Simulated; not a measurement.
**Nudged elastic band of Mg8O8F (charge −1) (part 3 of 3)**

Continued. System: Mg8O8F (defect cell, 17 atoms in the cell, total charge −1). Method: DFT PBE, scalar-relativistic, plane waves, PAW, PAW set soft_1, no spin polarisation; cutoff 420 eV, 3×3×3 k-mesh, Gaussian smearing of 0.05 eV. The structure derives from an entry of the Crystallography Open Database. The run did not end well. It belongs to a series of runs on one base structure; here: band between the two ends.

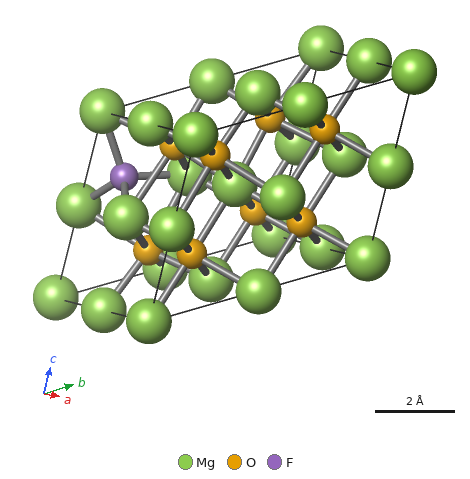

**Figure 1.** The input geometry (ball-and-stick view of the cell of the calculation, seen slightly off an axis). An atom can appear more than once, as a periodic image.

### Output, continued
```
  k-point 13: bands = ["-63.7753", "-63.7591", "-63.7242", "-63.4350", "-63.2010", "-63.1787", "-63.1445", "-62.2217", "-30.5757", "-30.5514", "-30.5324", "-30.5266", "-30.5244", "-30.5055", "-30.4966", "-30.4797", "-30.4658", "-30.2450", "-30.2073", "-30.1894", "-29.9942", "-29.9785", "-29.9604", "-29.9536", "-29.9406", "-29.9254", "-29.9220", "-29.9000", "-29.8641", "-29.0239", "-28.9993", "-28.9586", "-13.6854", "-8.1747", "-7.7657", "-7.5987", "-7.5010", "-7.1648", "-6.6554", "-5.9666", "-5.8130", "3.6273", "3.8852", "4.2655", "4.7009", "5.1029", "5.3453", "5.4203", "5.4573", "5.7548", "6.0813", "6.2435", "6.3975", "6.7247", "6.9122", "7.3119", "7.3322", "7.4880", "7.6442", "7.9659", "8.0742", "8.2217", "8.3676", "8.5153", "8.8053", "8.9010", "10.0660", "11.8402", "16.5909", "17.2190", "17.8297", "18.5498", "19.1189", "19.2768", "19.4190", "19.5302", "19.9412", "20.1761", "20.5499", "20.7305", "20.8955", "21.4076", "21.6478", "21.8116", "22.4771"]
End of that report.
this run last wrote the band of iteration 80 to [file]
Error: NEB band did not converge after 80 iterations: max|band force component| = 8.77e-2 eV/Å (threshold 3.0e-2); raise `neb.max_iterations` in a new run, which can start from the last band evaluated (`neb.initial_path`, with `crystal.atoms` and `neb.final_atoms` set to its first and last images), add images, or start from endpoints closer to local minima. Where this run's directory can be resumed (`checkpoint.write`), a resume goes on for up to `neb.max_iterations` more; to start a new run from the last band, take its images' positions from the `neb_iteration` event of iteration 80 (`data.images[].positions_ang`), in the event stream of the run that computed that iteration (not this run's, if it was resumed behind it). With `checkpoint.write`, `steps/00-neb/state/checkpoint.json` in the run directory holds the last saved band, under `neb.evaluated.images[].positions_ang` (a band under a hybrid functional on support functions is neither saved nor resumed: `neb.initial_path` says where its path is): check the last entry of `neb.iterations` there, which is earlier than 80 if that iteration was not saved or its write failed. If the band's step has no `state` directory and holds `state.next`, a write was cut short, and the file is under `state.next` instead (behind a loss of power it can be under `state.prev`)
this run wrote the band of iteration 80 to [file] as well, whether or not its events were kept: a new run's `neb.initial_path` can list its `images[].positions_ang`
a run's events are kept only if it was started with --events-out <file>, and are in that file
```

### The last band as extended XYZ (Å, eV, eV/Å)
```
17
Lattice="0.0000 4.1749 4.1749 4.1749 0.0000 4.1749 4.1749 4.1749 0.0000" Properties=species:S:1:pos:R:3:forces:R:3 image=0 energy=-20743.42995
Mg    0.0144    0.0103   -0.0129   -0.0001   0.0033  -0.0010
O     1.9544    1.9513    2.2216    0.0006  -0.0014   0.0001
Mg    2.0754    2.0714   -0.0129   -0.0024   0.0007  -0.0017
O     4.3095    4.3063    2.2213    0.0008  -0.0009   0.0004
Mg    2.0688    0.0171    2.1074    0.0017  -0.0009  -0.0025
O     4.1799    2.0809    4.1710    0.0010  -0.0018  -0.0004
Mg    4.1893    2.0714    2.1010    0.0011   0.0002   0.0018
O     6.1298    4.3061    4.0416   -0.0001  -0.0007  -0.0004
Mg    0.0203    2.0655    2.1069    0.0000   0.0010   0.0004
O     2.0844    4.1766    4.1711    0.0004  -0.0012   0.0000
Mg    2.0754    4.1852    2.1010   -0.0013   0.0029   0.0001
O     4.3098    6.1261    4.0411    0.0004  -0.0013   0.0003
Mg    2.0691    2.0653    4.1558   -0.0001   0.0021   0.0003
O     4.1799    4.1766    6.2666    0.0008  -0.0011   0.0004
Mg    4.1956    4.1919    4.1555   -0.0023  -0.0003   0.0016
O     6.2592    6.2559    6.2667    0.0000  -0.0017   0.0006
F     3.1323    3.1282    1.0440   -0.0004   0.0011  -0.0002
17
Lattice="0.0000 4.1749 4.1749 4.1749 0.0000 4.1749 4.1749 4.1749 0.0000" Properties=species:S:1:pos:R:3:forces:R:3 image=1 energy=-20742.81656
Mg   -0.1490   -0.0343    0.0160    0.0337  -0.0231  -0.0067
O     1.9956    2.0157    2.4320   -0.2690  -0.1341  -0.1887
Mg    2.0275    1.8490   -0.2286   -0.2154   0.2953   0.2457
O     4.2040    4.2050    2.1202    0.0555   0.0458   0.0483
Mg    2.0722    0.0734    2.1312   -0.1056  -0.0496   0.0041
O     4.2462    2.0962    4.1941   -0.0016   0.0888   0.0480
Mg    4.0382    2.1073    2.0528   -0.0320   0.0191  -0.0888
O     6.1810    4.5194    4.0314   -0.2539  -0.2380   0.0540
Mg    0.0934    2.0738    2.1192   -0.1997  -0.0518   0.0597
O     2.0999    4.1571    4.2274   -0.0376   0.0661  -0.0815
Mg    2.0635    4.1451    2.1021   -0.1233   0.0573  -0.0305
O     4.2688    6.1608    4.0996    0.2445  -0.1594  -0.1787
Mg    2.0795    2.1808    4.2828   -0.0860  -0.0933  -0.1042
O     4.1961    4.1884    6.2766   -0.0879   0.0159   0.0147
Mg    4.2920    4.1871    4.1670   -0.2534   0.0898  -0.0607
O     6.2773    6.2887    6.2522   -0.0360  -0.0370   0.0416
F     2.7281    2.9865    0.8708    1.3677   0.1081   0.2234
17
Lattice="0.0000 4.1749 4.1749 4.1749 0.0000 4.1749 4.1749 4.1749 0.0000" Properties=species:S:1:pos:R:3:forces:R:3 image=2 energy=-20741.76745
Mg   -0.1922   -0.0243    0.0198    0.0258   0.0049   0.0001
O     2.0870    2.0743    2.5206    0.0001  -0.0258   0.0174
Mg    2.0872    1.7134   -0.3477    0.0000  -0.0154  -0.0360
O     4.1462    4.1845    2.0987   -0.0027   0.0053   0.0070
Mg    2.0872    0.0991    2.1406    0.0000   0.0047   0.0383
O     4.2153    2.0596    4.1720   -0.0045   0.0056  -0.0120
Mg    4.0223    2.0993    2.0895   -0.0064   0.0081  -0.0118
O     6.2622    4.6283    4.0296   -0.0001  -0.0003   0.0877
Mg    0.1519    2.0993    2.0895    0.0065   0.0081  -0.0117
O     2.0870    4.1302    4.2660    0.0001   0.0013   0.0070
Mg    2.0872    4.1180    2.1001    0.0000   0.0088  -0.0666
O     4.1339    6.2344    4.1720    0.0045   0.0057  -0.0120
Mg    2.0872    2.2284    4.3305    0.0000   0.0130   0.0005
O     4.2031    4.1846    6.2735    0.0027   0.0053   0.0070
Mg    4.3667    4.1506    4.1947   -0.0260   0.0049   0.0001
O     6.2621    6.3116    6.2318    0.0000   0.0320  -0.0092
F     2.0872    2.9231    0.7659    0.0000  -0.0661  -0.0058
17
Lattice="0.0000 4.1749 4.1749 4.1749 0.0000 4.1749 4.1749 4.1749 0.0000" Properties=species:S:1:pos:R:3:forces:R:3 image=3 energy=-20742.81695
Mg   -0.1175    0.0139   -0.0078    0.2530   0.0898  -0.0607
O     2.1786    2.0173    2.4320    0.2692  -0.1341  -0.1887
Mg    2.1469    1.8508   -0.2285    0.2152   0.2953   0.2458
O     4.1531    4.1901    2.1017    0.0879   0.0159   0.0146
Mg    2.1021    0.0750    2.1313    0.1055  -0.0496   0.0041
O     4.0804    1.9876    4.0996   -0.2444  -0.1595  -0.1785
Mg    4.0809    2.0755    2.1193    0.1998  -0.0518   0.0596
O     6.3433    4.5210    4.0315    0.2534  -0.2380   0.0540
Mg    0.1361    2.1090    2.0528    0.0321   0.0191  -0.0887
O     2.0743    4.1588    4.2274    0.0380   0.0661  -0.0815
Mg    2.1109    4.1468    2.1021    0.1233   0.0573  -0.0304
O     4.1030    6.2727    4.1942    0.0017   0.0889   0.0479
Mg    2.0949    2.1825    4.2828    0.0859  -0.0933  -0.1042
O     4.1452    4.2067    6.2951   -0.0554   0.0458   0.0484
Mg    4.3234    4.1423    4.1909   -0.0341  -0.0231  -0.0067
O     6.2469    6.2904    6.2523    0.0359  -0.0370   0.0416
F     1.4460    2.9882    0.8709   -1.3673   0.1082   0.2234
17
Lattice="0.0000 4.1749 4.1749 4.1749 0.0000 4.1749 4.1749 4.1749 0.0000" Properties=species:S:1:pos:R:3:forces:R:3 image=4 energy=-20743.42995
Mg   -0.0211    0.0202   -0.0192    0.0026  -0.0023   0.0019
O     2.2196    1.9545    2.2213    0.0009  -0.0010   0.0010
Mg    2.0989    2.0751   -0.0129    0.0026  -0.0021  -0.0018
O     4.1694    4.1797    2.0918   -0.0013   0.0009   0.0007
Mg    2.1054    0.0203    2.1073   -0.0021  -0.0029  -0.0027
O     4.0397    1.9544    4.0414   -0.0011  -0.0008  -0.0009
Mg    4.1538    2.0687    2.1073    0.0028   0.0020  -0.0024
O     6.3945    4.3093    4.0415    0.0009   0.0011  -0.0010
Mg   -0.0149    2.0750    2.1010   -0.0014  -0.0027   0.0021
O     2.0901    4.1797    4.1711   -0.0008   0.0005   0.0000
Mg    2.0989    4.1889    2.1010    0.0030   0.0016   0.0018
O     4.1694    6.2590    4.1711   -0.0011   0.0001  -0.0001
Mg    2.1055    2.0685    4.1555   -0.0026   0.0029   0.0030
O     4.0396    4.3095    6.3965   -0.0010   0.0009   0.0008
Mg    4.1600    4.1889    4.1620   -0.0016   0.0021  -0.0026
O     6.2650    6.2590    6.2667   -0.0009   0.0004   0.0001
F     1.0419    3.1320    1.0441    0.0013  -0.0006  -0.0002
```

The run was set up as follows.

### Input
```yaml
crystal:
  lattice:
    - [0.0, 4.1749, 4.1749]
    - [4.1749, 0.0, 4.1749]
    - [4.1749, 4.1749, 0.0]
  atoms:
    - { symbol: Mg, position: [-0.0020398, -0.00105939, 0.00449884] }
    - { symbol: O, position: [0.26569361, 0.26643406, 0.20170042] }
    - { symbol: Mg, position: [-0.00202925, -0.0010684, 0.49817498] }
    - { symbol: O, position: [0.26565781, 0.26641431, 0.76581482] }
    - { symbol: Mg, position: [0.00667671, 0.49811072, -0.0025859] }
    - { symbol: O, position: [0.24815187, 0.75091873, 0.25028934] }
    - { symbol: Mg, position: [-0.00202832, 0.50526796, 0.49817227] }
    - { symbol: O, position: [0.26563314, 0.70244789, 0.76579191] }
    - { symbol: Mg, position: [0.49727933, 0.00738617, -0.00253173] }
    - { symbol: O, position: [0.75011503, 0.24897969, 0.25028119] }
    - { symbol: Mg, position: [0.50429949, -0.00105927, 0.49816219] }
    - { symbol: O, position: [0.70150546, 0.26644421, 0.76586484] }
    - { symbol: Mg, position: [0.49725918, 0.4981562, -0.00255458] }
    - { symbol: O, position: [0.75011942, 0.75090426, 0.25028655] }
    - { symbol: Mg, position: [0.49723929, 0.49812349, 0.50682773] }
    - { symbol: O, position: [0.75012056, 0.75091479, 0.74832647] }
    - { symbol: F, position: [0.12453818, 0.12553788, 0.62474336] }
total_charge: -1
basis:
  ecutwfc: 420.0
kpoints:
  mp_grid: { grid: [3, 3, 3] }
hamiltonian:
  xc: pbe
  pseudopotentials: { kind: paw, paw: { folder: soft_1 } }
scf:
  occupations: { method: gaussian, width: 0.05 }
  lower_state_search: "off"
neb:
  images: 3
  f_tol: 0.03
  initial_path: idpp
  max_iterations: 80
  optimiser: fire
  final_atoms:
    - { symbol: Mg, position: [0.0026518, -0.00724497, 0.00219465] }
    - { symbol: O, position: [0.23428997, 0.29777806, 0.23387319] }
    - { symbol: Mg, position: [-0.00439323, 0.0013142, 0.50143167] }
    - { symbol: O, position: [0.25175017, 0.24928749, 0.74938864] }
    - { symbol: Mg, position: [0.00266291, 0.50209979, 0.00221065] }
    - { symbol: O, position: [0.23426828, 0.7337559, 0.23385624] }
    - { symbol: Mg, position: [0.00265619, 0.5020892, 0.49285073] }
    - { symbol: O, position: [0.23428262, 0.73376609, 0.79789906] }
    - { symbol: Mg, position: [0.50191534, 0.00132373, -0.00488858] }
    - { symbol: O, position: [0.74980029, 0.24928714, 0.25134328] }
    - { symbol: Mg, position: [0.50191551, 0.00131803, 0.50143396] }
    - { symbol: O, position: [0.74980261, 0.24928682, 0.7493869] }
    - { symbol: Mg, position: [0.49324891, 0.50211029, 0.00222032] }
    - { symbol: O, position: [0.79839363, 0.73374232, 0.23384142] }
    - { symbol: Mg, position: [0.5019166, 0.49498999, 0.50144159] }
    - { symbol: O, position: [0.74979983, 0.75124467, 0.74938645] }
    - { symbol: F, position: [0.37536497, -0.12528485, 0.37484338] }
  order_check: true
```

Launched with:
```bash
dft run input.yaml --threads 2 --pin off --max-ram 5120MiB --backend cpu --events-out ev --progress --plain --runs-dir out
```

### What the run reported

- outcome: not converged
- highest image above the start (band not converged): 1.663 eV
- highest image above the end: 1.663 eV
- hardware: 2 threads of AMD EPYC (Zen 3), 24 GiB of memory available, shared host
- wall time: 25 min (CPU time 38 min)
- peak memory: 0.87 GiB

The run did not converge: “NEB band did not converge after 80 iterations: max|band force component| = 8.77e-2 eV/Å (threshold 3.0e-2); raise `neb.max_iterations` in a new run, which can start from the last band evaluated (`neb.initial_path`, with `crystal.atoms` and `neb.final_atoms` set to its first and last images), add images, or start from endpoints closer to local minima …” Its last values aren't those of a finished run.
